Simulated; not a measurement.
**SiNi₃: density, localisation and related maps**

The calculation's input:

```
crystal:
  lattice:
    - [1.2928041287, 0.7464008117, 7.661989331]
    - [-1.2928041287, 0.7464008117, 7.661989331]
    - [0.0, -1.4928016234, 7.661989331]
  atoms:
    - { symbol: Ni, position: [0.254733, 0.254733, 0.254733], spin: 1.5 }
    - { symbol: Ni, position: [0.5, 0.5, 0.5], spin: 1.5 }
    - { symbol: Ni, position: [0.745267, 0.745267, 0.745267], spin: 1.5 }
    - { symbol: Si, position: [0.0, 0.0, 0.0] }
hamiltonian:
  xc: pbesol
  pseudopotentials: { kind: paw }
magnetization:
  spin_polarized: true
  initial_magnetization: 4.5
  spin_locking: { lock_magnetization: hard }
kpoints:
  mp_grid: { grid: [10, 10, 10] }
scf:
  occupations: { method: fermi_dirac, width: 0.05 }
  lower_state_search: "off"
output:
  forces: true
  stress: true
  eigenvalues: true
  write_density: true
  write_potential: true
  elf: true
  volumetric_format: npy
```

Launched as:

```sh
dft run input.yaml --threads 2 --pin off --max-ram 5632MiB --backend cpu --events-out ev --progress --plain --runs-dir out
```

Below, planes, directions and counts refer to the conventional cell (a = 2.59 Å, b = 2.59 Å, c = 22.99 Å, α = 90.00°, β = 90.00°, γ = 120.00°).

Space group R-3m; a cell that goes back to a database of computed crystals (as listed there, or changed since), not necessarily the ambient phase; not relaxed (largest force 1.1 eV/Å); computed pressure about 7 GPa in this cell; spin-polarised.

Method: Kohn-Sham DFT of a periodic cell, PBEsol, built-in PAW.

Core electrons are frozen (PAW), and the valence fields are smoothed inside the atomic spheres.

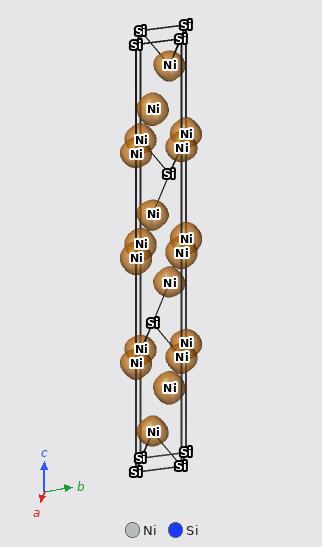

Figure 1. Isosurface of the spin density (up minus down) at +0.08 e/Å³ (orange), seen at an oblique angle. Sticks mark near contacts.

**Where is the spin, and how is it ordered?**

The largest spin moments sit on Ni: +1.4 μB (×3) and +1.2 μB (×6) in one cell of 12 atoms, with smaller moments on other sites: Si (up to +0.27 μB): parallel main moments (a ferromagnetic arrangement) in this solution. The cell of the calculation (4 atoms) carries 4.5 μB of net spin moment.

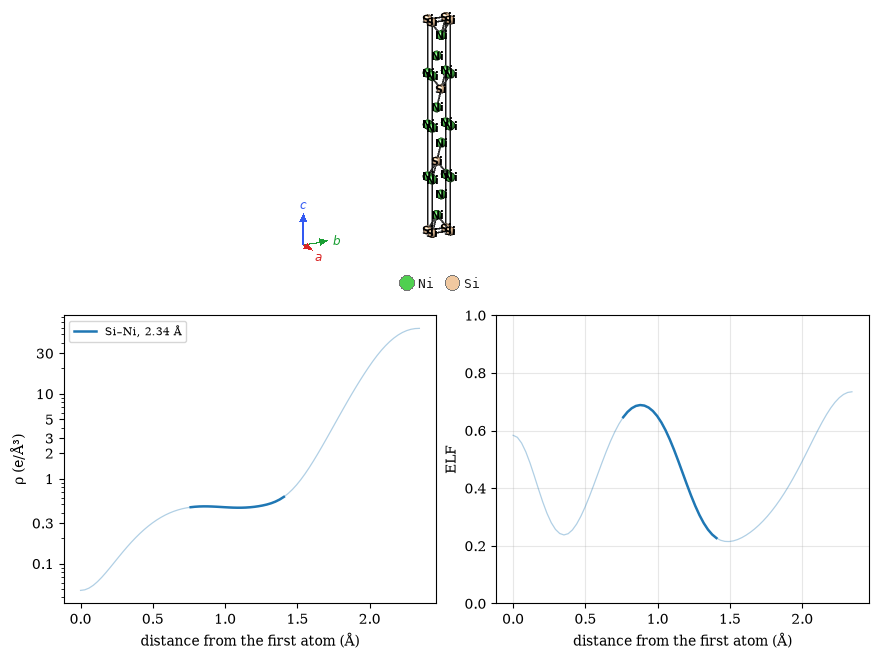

Figure 2. Valence pseudo-density and electron localisation function along straight lines between neighbouring atoms. Thin, pale parts lie inside the atomic spheres. The structure is drawn too.

**What can be read from the curves?**

Si–Ni (2.34 Å): ρ is about 0.46 e/Å³ halfway; the ELF peaks at about 0.70 in the valence shell of Si, 0.9 Å from its nucleus, and is about 0.45 at the midpoint.

**Metal or insulator at this level of theory?**

It is gapless in this calculation (a metal or semimetal).

Run time: the PBEsol single point behind this (4 atoms in its input) took 19 s of wall time on 2 threads of Arm Neoverse V2, with a peak memory of 0.52 GiB. The host was shared, and the program was a development build.
